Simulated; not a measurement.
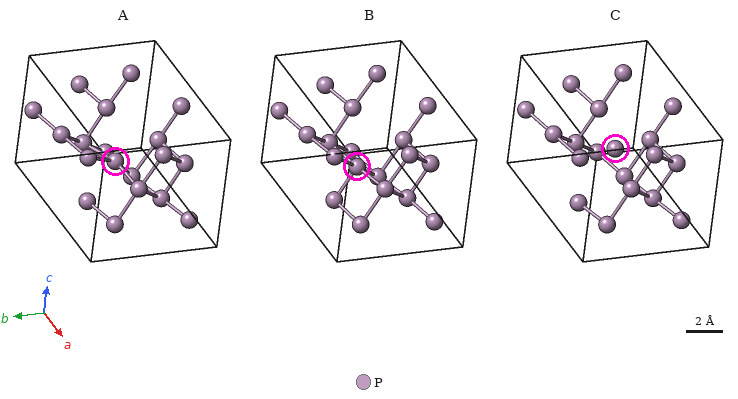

3 geometries from a converged minimum-energy path of a defect cell of composition P with a P vacancy (19 atoms in the cell), shuffled. Style: ball-and-stick. Shown: the reduced simulation cell (origin moved), from a free direction. The moving atom is ringed, with any periodic copies. Lengths and directions refer to the drawn axes. Bonds to atoms that aren't drawn are left out.

These are results of DFT PBE+D3(BJ), scalar-relativistic, plane waves, PAW, not measurements. Settings: plane-wave cutoff 420 eV; k-point mesh 4 × 4 × 4; Gaussian smearing 0.1 eV; 5 movable images; climbing image; force threshold 0.05 eV/Å; iteration limit 60.

Which frame is the top of the path?

Answer. C. In order along the path, whose images run from 0 to 6: B (image 0, 0.00 eV), A (image 1, +0.25 eV), C (image 3, +0.67 eV). It is a vacancy jump: a nearby atom moves into the empty site and leaves its own site empty. A P atom travels furthest, 2.47 Å from end to end, along [−2 −3 1], on a straight line. At the highest image its nearest neighbour (P) is 2.67 Å away, against 2.28 Å at the start, and the surrounding atoms stand up to 0.13 Å off the mean of their end positions. Breaking: 5 P–P (2.28–2.53 → 3.45–4.87 Å). Forming: 5 P–P (3.45–4.87 → 2.28–2.53 Å).

Limits of the set-up: the periodic images lie only 7.2 Å apart, so the values are limited by the cell's size.

The run took 9 min on 4 threads of Arm Neoverse V2 (shared host), peak memory 2.9 GiB.
